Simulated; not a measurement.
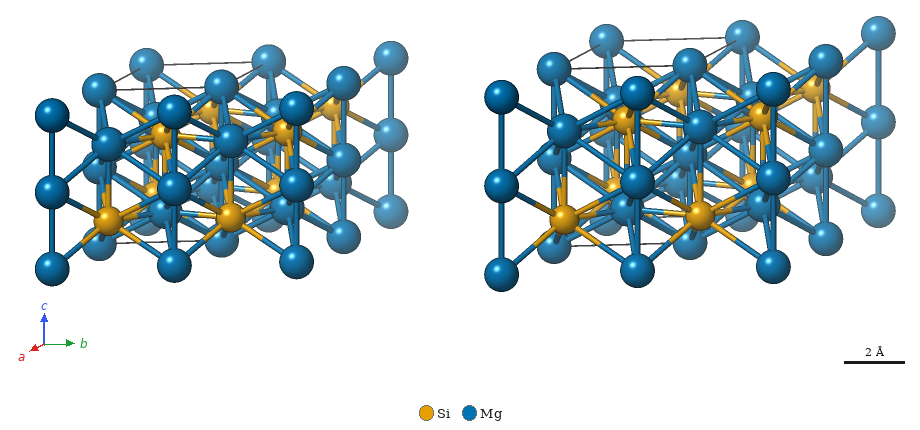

Two geometries of a crystal of Mg2Si (a generated structure, set up in P6_3/mmc) (coarse preliminary run), drawn at one scale. One is the start of a relaxation, the other its converged end. Style: ball-and-stick. Shown: the cell of the calculation, repeated 2 × 2 × 1 with one cell outlined, slightly off an axis.

Level of theory: DFT PBE, scalar-relativistic, plane waves, PAW. (plane-wave cutoff 420 eV; k-point mesh 6 × 6 × 4; occupations gaussian; smearing width 0.1 eV; no spin polarisation; cell and atoms relaxed; force threshold 0.05 eV/Å; at most 60 steps)

**Which one is relaxed?**

The right one is the relaxed one. Case: Ni → Mg on all its sites, cell and atoms relaxed. Over 5 accepted moves (7 points after the start) the energy falls by 534 meV per atom. All forces vanish by symmetry, so only the cell relaxes. The pressure goes from 40.97 to 0.02 GPa. The SCF was repeated twice at an unchanged geometry on a basis and grid sized afresh for the cell, which shifted the energy by 4.2 meV per atom at most. No atom moves by more than 0.005 Å relative to the cell. The drawn cell changes as follows: a = b 4.155 → 4.621 Å (+11.2 %), c 5.302 → 6.133 Å (+15.7 %); the volume changes by +43.1 %. Some distances before and after: Mg–Si 2.651 → 3.066 Å, Mg–Mg 2.651 → 3.066 Å, Mg–Si 2.741 → 3.077 Å, Mg–Mg 2.741 → 3.077 Å. The space group stays P6_3/mmc (No. 194). Cost: 23 s on 1 thread of Arm Neoverse V1, with other jobs on the host, peak memory 0.37 GiB.
